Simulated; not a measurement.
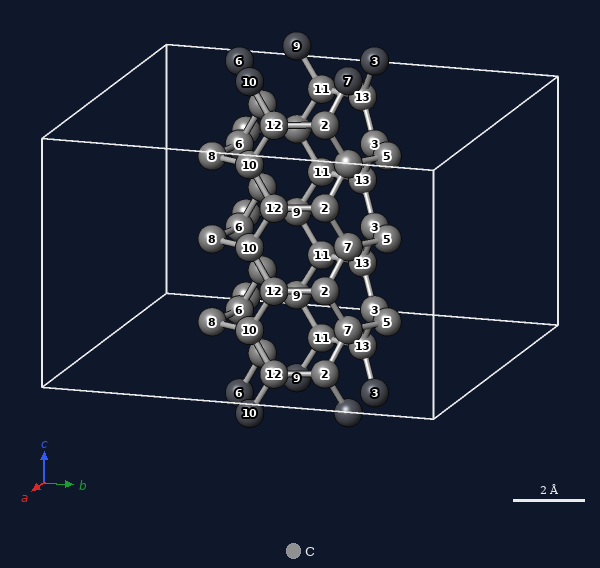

*The input geometry (ball-and-stick view of the 3 repeat of the cell, with the vacuum cut short, seen slightly off an axis; neighbours outside the cell are drawn fainter; atoms are numbered from 1 in the order of the input).*

## Single-point calculation, with input and output: C

System: C (13 atoms in the cell).
Method: DFT, PBE, dispersion d4, plane waves, PAW, spin-polarised.

The structure derives from an entry of the Crystallography Open Database. Figures and captions count atoms from 1; the log counts them from 0 in places.

### The input
```yaml
crystal:
  lattice:
    - [14.1, 0.0, 0.0]
    - [0.0, 13.8, 0.0]
    - [0.0, 0.0, 2.4395839807]
  atoms:
    - { symbol: C, position: [0.5, 0.3958019071, 0.0], spin: 0.3 }
    - { symbol: C, position: [0.6215039545, 0.5727504716, 0.0], spin: 0.3 }
    - { symbol: C, position: [0.4145673656, 0.6110529451, 0.5], spin: 0.3 }
    - { symbol: C, position: [0.3901898391, 0.3236133547, 0.5], spin: 0.3 }
    - { symbol: C, position: [0.5, 0.667183078, 0.5], spin: 0.3 }
    - { symbol: C, position: [0.5, 0.3460362198, 0.5], spin: 0.3 }
    - { symbol: C, position: [0.5854326344, 0.6110529451, 0.5], spin: 0.3 }
    - { symbol: C, position: [0.6098101609, 0.3236133547, 0.5], spin: 0.3 }
    - { symbol: C, position: [0.3466813362, 0.4194751032, 0.5], spin: 0.3 }
    - { symbol: C, position: [0.6533186638, 0.4194751032, 0.5], spin: 0.3 }
    - { symbol: C, position: [0.3447639995, 0.4730211481, 0.0], spin: 0.3 }
    - { symbol: C, position: [0.6552360005, 0.4730211481, 0.0], spin: 0.3 }
    - { symbol: C, position: [0.3784960455, 0.5727504716, 0.0], spin: 0.3 }
basis:
  ecutwfc: 420
kpoints:
  mp_grid: { grid: [1, 1, 10] }
hamiltonian:
  xc: pbe
  dispersion: d4
scf:
  occupations: { method: gaussian, width: 0.05 }
  lower_state_search: "off"
  algorithm: direct_min
output:
  forces: true
  eigenvalues: true
  stress: true
magnetization:
  spin_polarized: true
```

Launched with:
```bash
dft run input.yaml --threads 4 --pin off --max-ram 11264MiB --backend cpu --events-out ev --progress --plain --runs-dir out
```

### Output
```
Engine: dft, x86_64-unknown-linux-gnu
Pseudopotentials: kind: paw
Pseudopotential: C, paw, valence charge 4, recommended cutoff 420 eV (normal), C.paw
Functional definition: PBE
  parameter kappa = 0.804
  parameter beta = 0.06672455060314922
  exchange = pbe_x(kappa = kappa, mu = beta*pi^2/3)
  correlation = pbe_c(beta = beta)
Crystal: 13 atoms, lattice volume = 474.694 Å³
Basis set: ecut = 420 eV, 9193 PW (Γ), exchange–correlation on 192×192×36 points (8 copies of the dense FFT grid, shifted against one another)
Bands: 41, of which v1, the nominal top of the filled ones, is band 26 counted from 1 (25 counted from 0)
Symmetry: 4 space group operations
Space group: Pmm2 (ITA 25), of the structure as read, at distance tolerance 7.8e-5 Å
Magnetic group: BNS 25.57 (UNI 155), of the structure as read, at distance tolerance 7.8e-5 Å
k-points: 6 of 10
Non-local potential: C, projectors of the file, l = 0: 2, l = 1: 2, l = 2: 1
PAW form: soft (Blöchl's): semilocal exchange-correlation on the pseudo side does not see the compensation charge
PAW one-centre angular grid: C, 110 points (default); XC on 64 Gauss nodes
Initial density: superposition of atomic densities (neutral atoms: chi_scale 0, normalization atom)
Starting moments: Σ|m| = 3.9 μB on 13 of 13 sites
Initial wavefunctions: pseudopotential atomic-orbital guess
Functional: x = pbe(κ = 0.804, μ = 0.2195149727645171), c = pbe(β = 0.06672455060314922)
iter 1 solved again at ethr=2.69e-2 eV; its pass at ethr=1.00e-1 eV (dr2=1.40e1 eV) is discarded
SCF iter   1: F=—  HF=-3251.992028 eV  |F-HF|=—  |Δ(HF+E_count)|=         —  Δρ=3.52e-2 (↑2.59e-2 ↓3.52e-2)  dr2=1.40e1  dr2_m=4.83e-1  M=0.371 μB ∫|m|=0.387 μB  β_m=0.30  ethr=2.69e-2  ⟨swp⟩=2.5  Hψ=2781  notcnv=0
preconditioner: auto → LDOS  [metal: Δε(μ)=0.011 eV  Ē_g=14.441 eV  σ=0.050 eV  W_gap=0.12  n_scr=56 (ndim 8)  ℏωp=12.3 eV  f_vac=0.693  D(μ)=10.31/eV (n_scr^D=60)]
spin=Collinear: LDOS preconditioning applied to the charge; magnetization (m = ρ↑ − ρ↓) channel mixes plain (no charge-response kernel on spin).
SCF iter   2: F=—  HF=-3249.644534 eV  |F-HF|=—  |Δ(HF+E_count)|=    2.35e0  Δρ=2.47e-2 (↑1.75e-2 ↓2.47e-2)  dr2=7.08e0  dr2_m=2.97e-1  M=0.045 μB ∫|m|=0.093 μB  β_m=0.30  ethr=2.69e-2  ⟨swp⟩=2.8  Hψ=995  notcnv=0  defer=5
preconditioner: auto → Resta (q_TF=auto, 1.887 Å⁻¹)  ε∞=1.8  [insulator: Δε(μ)=0.094 eV  Ē_g=14.189 eV  σ=0.050 eV  W_gap=0.82  n_scr=56 (ndim 8)  ℏωp=12.3 eV  f_vac=0.698  D(μ)=2.39/eV (n_scr^D=12)  ε∞_Penn≈1.8  vacuum switching on, ρ_ref=1.5e-2 e/Å³]
spin=Collinear: Resta preconditioning applied to the charge; magnetization (m = ρ↑ − ρ↓) channel mixes plain (no charge-response kernel on spin).
iter 3 solved again at ethr=5.85e-4 eV; its pass at ethr=1.36e-2 eV (dr2=3.04e-1 eV) is discarded
SCF iter   3: F=—  HF=-3247.274583 eV  |F-HF|=—  |Δ(HF+E_count)|=    2.37e0  Δρ=7.63e-3 (↑7.42e-3 ↓7.63e-3)  dr2=3.16e-1  dr2_m=1.23e-1  M=0.178 μB ∫|m|=0.199 μB  β_m=0.30  ethr=5.85e-4  ⟨swp⟩=6.0  Hψ=2598  notcnv=0  defer=7
SCF iter   4: F=—  HF=-3247.419321 eV  |F-HF|=—  |Δ(HF+E_count)|=   1.45e-1  Δρ=5.59e-3 (↑4.87e-3 ↓5.59e-3)  dr2=1.38e-1  dr2_m=7.29e-2  M=0.047 μB ∫|m|=0.078 μB  β_m=0.30  ethr=5.85e-4  ⟨swp⟩=5.0  Hψ=1091  notcnv=0  defer=8
SCF iter   5: F=—  HF=-3247.521278 eV  |F-HF|=—  |Δ(HF+E_count)|=   1.02e-1  Δρ=3.04e-3 (↑2.73e-3 ↓3.04e-3)  dr2=4.33e-2  dr2_m=3.14e-2  M=0.112 μB ∫|m|=0.125 μB  β_m=0.30  ethr=2.66e-4  ⟨swp⟩=6.6  Hψ=1283  notcnv=0  defer=8
SCF iter   6: F=—  HF=-3247.536904 eV  |F-HF|=—  |Δ(HF+E_count)|=   1.56e-2  Δρ=2.38e-3 (↑2.30e-3 ↓2.38e-3)  dr2=1.62e-2  dr2_m=2.12e-2  M=0.008 μB ∫|m|=0.037 μB  β_m=0.30  ethr=8.33e-5  ⟨swp⟩=5.2  Hψ=1062  notcnv=0  defer=26
SCF iter   7: F=—  HF=-3247.546856 eV  |F-HF|=—  |Δ(HF+E_count)|=   9.95e-3  Δρ=1.64e-3 (↑1.64e-3 ↓1.56e-3)  dr2=2.61e-3  dr2_m=1.05e-2  M=0.009 μB ∫|m|=0.032 μB  β_m=0.30  ethr=3.12e-5  ⟨swp⟩=5.6  Hψ=1095  notcnv=0  defer=7
Mixer restart at iter 7: flushing history
spin-set hold released at iteration 7 (site moments contracting): the magnetisation degrees of freedom join the quasi-Newton model from the next iteration; the mixer history was flushed
SCF iter   8: F=—  HF=-3247.551011 eV  |F-HF|=—  |Δ(HF+E_count)|=   4.15e-3  Δρ=1.15e-3 (↑1.15e-3 ↓1.10e-3)  dr2=9.22e-4  dr2_m=5.24e-3  M=0.009 μB ∫|m|=0.026 μB  ethr=5.01e-6  ⟨swp⟩=3.2  Hψ=860  notcnv=0  defer=4
Mixer restart at iter 8: flushing history
SCF iter   9: F=—  HF=-3247.555532 eV  |F-HF|=—  |Δ(HF+E_count)|=   4.52e-3  Δρ=7.12e-5 (↑5.29e-5 ↓7.12e-5)  dr2=4.60e-5  dr2_m=8.46e-6  M=0.000 μB ∫|m|=0.005 μB  ethr=1.77e-6  ⟨swp⟩=4.0  Hψ=1107  notcnv=0  defer=7
SCF iter  10: F=—  HF=-3247.555537 eV  |F-HF|=—  |Δ(HF+E_count)|=   4.99e-6  Δρ=1.76e-5 (↑1.76e-5 ↓9.55e-6)  dr2=2.54e-6  dr2_m=3.11e-7  M=0.000 μB ∫|m|=0.001 μB  ethr=8.85e-8  ⟨swp⟩=3.6  Hψ=1037  notcnv=0
SCF iter  11: F=—  HF=-3247.555537 eV  |F-HF|=—  |Δ(HF+E_count)|=   2.76e-7  Δρ=3.10e-6 (↑2.01e-6 ↓3.10e-6)  dr2=7.52e-8  dr2_m=1.89e-8  M=0.000 μB ∫|m|=0.000 μB  ethr=4.88e-9  ⟨swp⟩=2.9  Hψ=892  notcnv=0
SCF iter  12: F=—  HF=-3247.555537 eV  |F-HF|=—  |Δ(HF+E_count)|=   2.95e-8  Δρ=8.38e-7 (↑8.38e-7 ↓4.76e-7)  dr2=3.85e-9  dr2_m=1.38e-9  M=0.000 μB ∫|m|=0.000 μB  ethr=1.45e-10  ⟨swp⟩=3.6  Hψ=1079  notcnv=0
SCF iter  13: F=—  HF=-3247.555537 eV  |F-HF|=—  |Δ(HF+E_count)|=   1.42e-9  Δρ=1.51e-7 (↑1.50e-7 ↓1.51e-7)  dr2=4.26e-10  dr2_m=5.68e-11  M=0.000 μB ∫|m|=0.000 μB  ethr=7.41e-12  ⟨swp⟩=3.1  Hψ=1064  notcnv=0
SCF iter  14: F=-3247.555537 eV  HF=-3247.555537 eV  |F-HF|=3.18e-11  |Δ(HF+E_count)|=  1.46e-11  Δρ=4.67e-8 (↑4.67e-8 ↓4.07e-8)  dr2=3.21e-11  dr2_m=5.49e-12  M=0.000 μB ∫|m|=0.000 μB  ethr=1.00e-12  ⟨swp⟩=2.8  Hψ=826  notcnv=0
the search or the solves at the SCF's close seem to have found levels that the self-consistency loop had missed (the run counts 1). By its estimate they hold under 1e-12 electrons; where the run keeps them, the occupations were computed again with them
WARN: the starting moments were not kept: the SCF closed with an absolute magnetisation of 1.1e-5 μB, where they sum to 3.9 μB in size (13 sites). That is at most 0.1 of that sum. Measured as dr2_m measures the in/out step, that magnetisation stands 1.0e-11 eV from none, at or under the dr2_threshold of 1.0e-7 eV: it is no larger than a step whose dr2_m would equal this threshold. The system may hold no moment; this SCF shows only that its start led to no more than that. To try another start: raise the starting moments (crystal.atoms[].spin, magnetization.per_species, magnetization.initial_magnetization, or on a non-collinear deck that types none of these the spinor_matrix: blocks that start its atoms; where the total moment is fixed, keep their sum and leave initial_magnetization as it is; typed ones take the place of any that the run laid by itself, positive ones on a crystal's lanthanoids without a Hubbard term where scf.initial_density.shell_occupations: [] is typed) or, if the notice of its spin-set hold's release reads "site moments contracting" or "site moments show no strong build", lengthen the hold (scf.mixing.spin_hold: { on: { confirm: 4 } }). Each may lead to a state that holds a moment. A second SCF, from the converged charge density, with the starting moments and any scf.initial_density.shell_occupations laid on it anew, would have followed, and was not run: the deck does not ask for one (magnetization.retry_lost_moments is false, the default). To let it run, set magnetization.retry_lost_moments: true and run the deck again, where that key's refused combinations let it; where memory then withholds it, that run's warning says so.
SCF 1 converged in 14 iterations: F = -3247.555537 eV  dr2 = 3.21e-11
  greatest PAW one-centre occupation: 0.731 electrons in one spin orbital (limit 2), on the C atom at site 0 (counted from 0), in its partial waves of l = 0
```

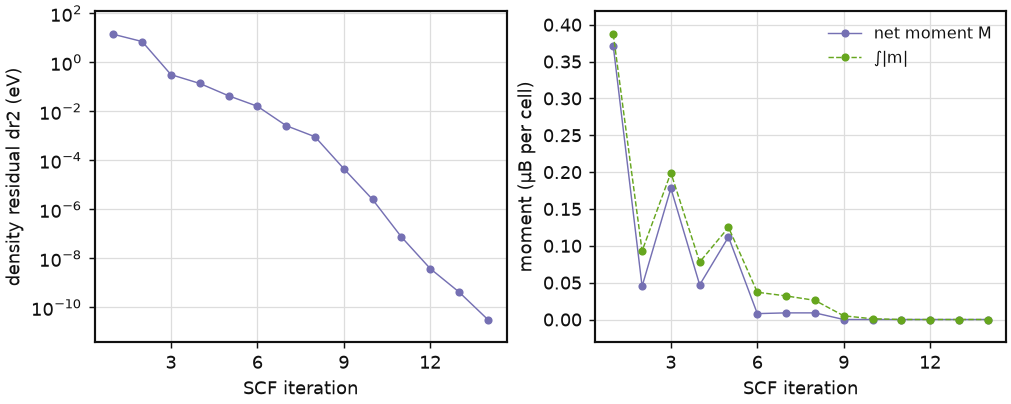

*Convergence of the self-consistent field: density residual dr2 and magnetic moment against the SCF iteration.*

The residual falls at every step. The net moment goes from 0.4 to 0.0 μB per cell, and ∫|m| falls to zero.

```
this state was not tested for a lower state beside it, because a direct minimisation reached the state, and no test of it is asked (direct_minimisation; see scf.lower_state_search)
SCF converged after 14 iterations
Magnetization: 0.0000 μB (26.0000 up, 26.0000 down)
Absolute magnetization: 0.0000 μB (∫|ρ↑−ρ↓|, with the PAW one-centre terms)
Spin contamination: 0.0000 ħ² per cell (⟨S²⟩ above its minimum at these occupations)
Per-site moments (μB) at R_I (Å): [(5.835330518103251e-7, 0.5774323319345309), (5.561308652179429e-7, 0.5871373179787338), (-5.20780056963947e-7, 0.587137317978734), (-3.736023672286851e-7, 0.6015133914047297), (2.6160395026944043e-7, 0.5907628244868102), (-2.7561384951913067e-7, 0.5774323319345309), (-5.207800569790667e-7, 0.5871373179787338), (-3.7360236722341433e-7, 0.6015133914047301), (5.522398403732136e-7, 0.5883946205719502), (5.522398403986462e-7, 0.5883946205719501), (-5.079177623386836e-7, 0.5883946205719502), (-5.079177623341465e-7, 0.5883946205719501), (5.561308652273971e-7, 0.587137317978734)]
Free energy (F): -3247.555537 eV
Harris-Foulkes:  -3247.555537 eV  (|F-HF|=3.18e-11)
Internal energy: -3247.555335 eV  (E = F + TS)
E sigma→0 (E₀):  -3247.555436 eV
Entropy (-TS):   -0.000203 eV (-0.016 meV/atom)
Fermi energy:    -2.477347 eV
--- Per-component energies (eV) ---
  E_band       = -576.013877
  E_kinetic    = 1153.649901
  E_local      = -16579.144058  (includes V_loc(G=0)·N_el)
  E_nonlocal   = 355.792618
  E_hartree    = 7669.517511
  E_xc         = -616.129794
  E_vxc        = -762.242758  (∫ρ·V_xc dr)
  E_paw        = -1287.259331  (= ΣΔE_a)
  E_vpaw       = -83.104977  (= ΣTr[D̂ρ^β])
  E_aug_tail   = 0.000089  (compensation charges beyond the density's cutoff)
  E_ewald      = 6057.621004
  E_disp       = -1.603274  (pairwise vdW)
  E_smearing   = -0.000203  (= −TS)
  E_closure    = -0.000000  (closes the sum)
  Σ components = -3247.555537   (vs F -3247.555537, Δ=0.00e0)
--- Forces (eV/Å), atoms counted from 1 ---
  atom   1  C      0.00000000     0.51018470     0.00000000
  atom   2  C      0.01834163    -0.15985794    -0.00000000
  atom   3  C      0.10320950    -0.10676173    -0.00000000
  atom   4  C     -0.41530152    -0.09729779    -0.00000000
  atom   5  C      0.00000000    -0.05777880    -0.00000000
  atom   6  C      0.00000000     0.12378681     0.00000000
  atom   7  C     -0.10320950    -0.10676173    -0.00000000
  atom   8  C      0.41530152    -0.09729779    -0.00000000
  atom   9  C      0.12257151    -0.13770443    -0.00000000
  atom  10  C     -0.12257151    -0.13770443    -0.00000000
  atom  11  C      0.16757491     0.21353079     0.00000000
  atom  12  C     -0.16757491     0.21353079     0.00000000
  atom  13  C     -0.01834163    -0.15985794    -0.00000000
  max |Σ_I F_I| component: 1.05e-5 eV/Å
--- Stress (GPa, compression-positive) ---
       -0.061098       0.000000      -0.000000
        0.000000      -0.397819      -0.000000
       -0.000000      -0.000000      -0.653819
  P = ⅓ Tr σ = -0.3709 GPa (-3.709 kbar)
--- Band table (eV; the first three rows and the last of 12) ---
  k-point 0 ↑: bands = ["-22.9067", "-21.4939", "-21.3696", "-19.4293", "-19.3416", "-16.2721", "-16.0910", "-13.3047", "-12.8391", "-11.3294", "-9.9266", "-9.9239", "-8.9550", "-8.8623", "-8.2703", "-7.9444", "-7.9103", "-7.4400", "-6.9133", "-6.5219", "-6.3153", "-6.3107", "-4.7994", "-4.2336", "-3.4958", "-1.5192", "-0.3679", "0.0557", "1.0298", "1.2762", "1.3314", "1.4689", "1.8363", "2.1403", "2.6626", "2.8510", "3.0492", "3.4666", "3.5638", "3.5931", "3.8167"]
  k-point 1 ↑: bands = ["-22.7246", "-21.3123", "-21.1918", "-19.2609", "-19.1690", "-16.1170", "-15.9463", "-13.1996", "-12.7001", "-11.1713", "-9.9046", "-9.8208", "-9.6934", "-8.7420", "-8.7264", "-8.6450", "-8.1456", "-7.3979", "-7.2670", "-7.0543", "-6.7865", "-6.2281", "-4.7207", "-4.1417", "-3.4086", "-1.4453", "-0.9246", "-0.3185", "0.6421", "0.8834", "1.2738", "1.4742", "1.6827", "2.3778", "2.9053", "3.0959", "3.3057", "3.5649", "3.7241", "3.8038", "4.0353"]
  k-point 2 ↑: bands = ["-22.1821", "-20.7702", "-20.6622", "-18.7606", "-18.6564", "-15.6743", "-15.5450", "-13.0179", "-12.3440", "-11.5586", "-10.7339", "-10.5630", "-10.4804", "-9.6130", "-9.3877", "-8.9177", "-8.6681", "-8.1169", "-7.9344", "-7.5103", "-6.4107", "-5.8789", "-4.5135", "-3.9513", "-3.2957", "-2.3771", "-1.8814", "-1.2579", "-0.0118", "0.2673", "0.8430", "1.3362", "1.6136", "3.0724", "3.2449", "3.5940", "3.7625", "3.9220", "4.2010", "4.3662", "4.7290"]
  k-point 5 ↓: bands = ["-19.1727", "-17.6777", "-17.4858", "-17.2612", "-17.1354", "-16.6275", "-15.5504", "-15.4784", "-14.5795", "-14.4614", "-13.0146", "-12.7412", "-10.9337", "-10.6584", "-10.3811", "-9.4021", "-8.5204", "-8.4010", "-6.9442", "-6.1706", "-5.2849", "-4.5866", "-4.5648", "-4.4499", "-4.3260", "-3.6785", "-2.7807", "-1.9812", "-1.6545", "-1.2509", "-1.0842", "-0.3134", "-0.2067", "0.1842", "4.2134", "5.5732", "6.1227", "6.5718", "6.8009", "7.7570", "7.8099"]
```

### Key numbers

| quantity | value |
| --- | --- |
| outcome | converged |
| electrons treated | 52 |
| free energy | −3247.5555 eV |
| Fermi energy | −2.477 eV |
| gap on the k-point mesh | none (metallic) |
| net moment of the cell | 0.00 μB |
| integrated absolute moment | 0.00 μB |
| largest force (length of the vector) | 0.510 eV/Å |
| hardware | 4 threads of Intel Xeon @ 2.90GHz (Ice Lake), 64 GiB of memory available, shared host |
| wall time | 22 s (CPU time 80 s) |
| peak memory | 0.99 GiB |

Settings noted for this run: scf.algorithm set to direct_min; hamiltonian.dispersion set to d4; kpoints.mp_grid.grid set to [1, 1, 10] (from [1, 1, 13]). These settings are looser than, or depart from, a standard set-up, so the numbers are not reference values for this system. Warnings of the run: starting moments were lost or changed; no lower state was ruled out.
